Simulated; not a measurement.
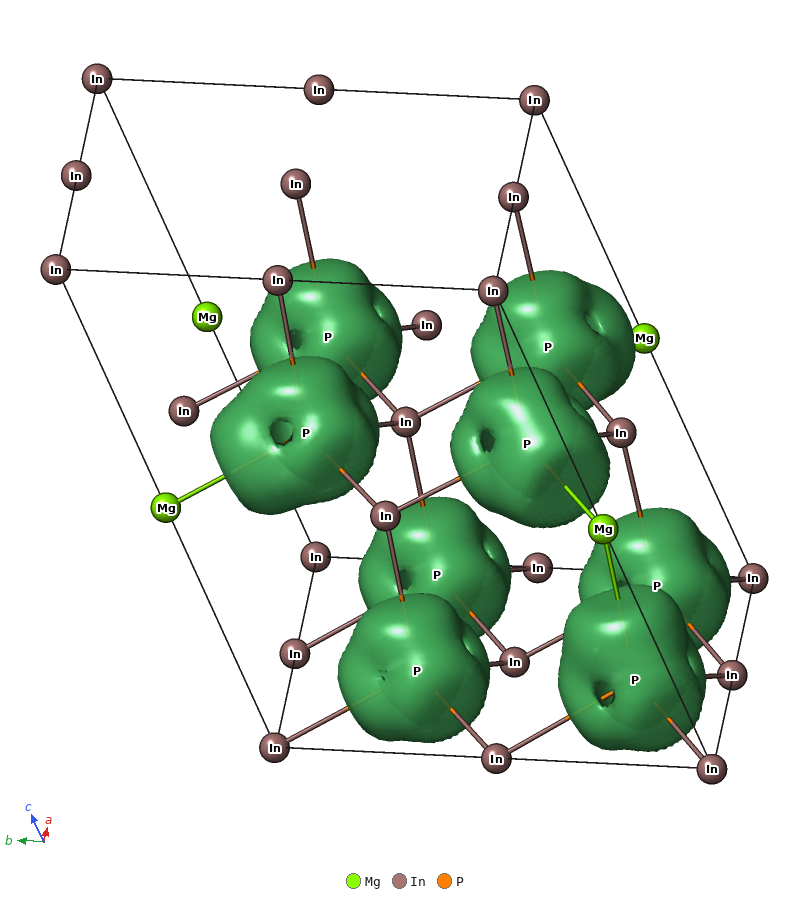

Figure. MgIn₇P₈ (cell with a defect). Isosurface of the ELF at 0.75 (green), seen at an oblique angle. Only the valence region is drawn (cores and ρ < 0.01 e/Å³ removed). Sticks mark near contacts.

The SCF solution may not be the lowest one; the program warned that a starting moment wasn't kept; spin-polarised, but the moments vanished.

Theory: DFT PBE, scalar-relativistic, plane waves, PAW.

Question: Where are the electrons localised?

Answer: At this value the surface marks out eight regions wrapped around P (the valence shell of each), counted in one cell of 16 atoms. Any copies at cell faces, edges or corners count once. Along the contacts the grid gives the following. Mg–P (2.54 Å): the ELF peaks at about 0.95 in the valence shell of P, 1.0 Å from its nucleus, and is about 0.90 at the midpoint. In–P (2.57 Å): the ELF peaks at about 0.90 in the valence shell of P, 0.9 Å from its nucleus, and is about 0.55 at the midpoint.

Cost: the PBE relaxation behind this (16 atoms in its input) needed 6.5 min of wall time on 4 threads of Intel Xeon at 2.7 GHz, with a peak memory of 1.6 GiB. The host was shared with other jobs. The program was a development build.
